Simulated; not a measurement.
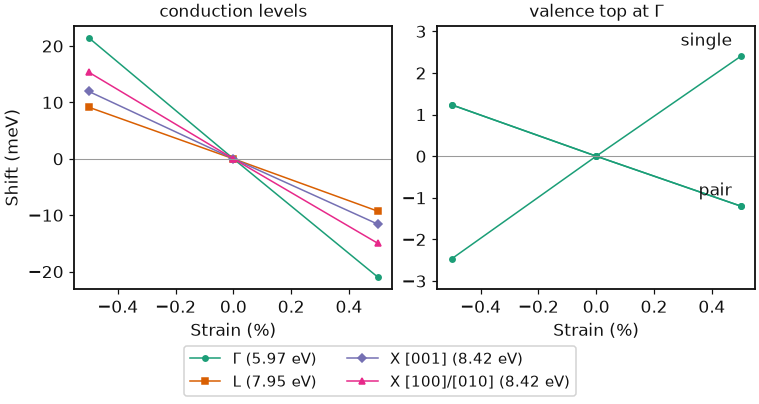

Shifts of the lowest conduction level at the points named, against the centre of the valence top at Γ (unstrained energies in the legend), and the splitting of that top about its centre. Directions are on the cubic axes.

System: rocksalt NaCl, space group Fm-3m, 2 atoms in the primitive cell, in a cell relaxed beforehand; cubic a = 5.608 Å. Here the cell is stretched along z by ±0.5 %, with x and y held, and the atoms are carried along without relaxing. Computed with an electronic-structure code: r2SCAN, built-in PAW set, no spin polarisation, no spin-orbit coupling, 8×8×8 k mesh, 500 eV cutoff, fixed occupations.

How fast does each conduction level move?

For each 1 % of strain: −42 meV at Γ, −18 meV at L, −24 meV at X [001] and −30 meV at X [100]/[010].

What shear deformation potential follows for the X levels?

For the X levels E[001] − E[100] = Ξu (εzz − εxx), and the splitting is +7 meV for 1 %, so Ξu = 0.7 eV.

How does the valence top split?

The threefold valence top splits at 7 meV for each 1 % of strain; under tension the single level lies above the pair. With E(single) − E(pair) = 3b (εzz − εxx), b = +0.24 eV.

The PAW data sets were made with another functional. LDA, GGA and most meta-GGA functionals understate gaps. Spin-orbit coupling, left out here, splits this threefold top even without strain.

Run times: 3 timed runs behind this (inputs of 2 atoms) took 1.2 to 2 s of wall time each, on one thread of AMD EPYC 9R45 (Zen 5). Launch command: `dft run input.yaml --threads 1 --pin off --max-ram 3072MiB --backend cpu --events-out ev --progress --plain --runs-dir out`. The hosts were shared with other jobs. The program was a development build.
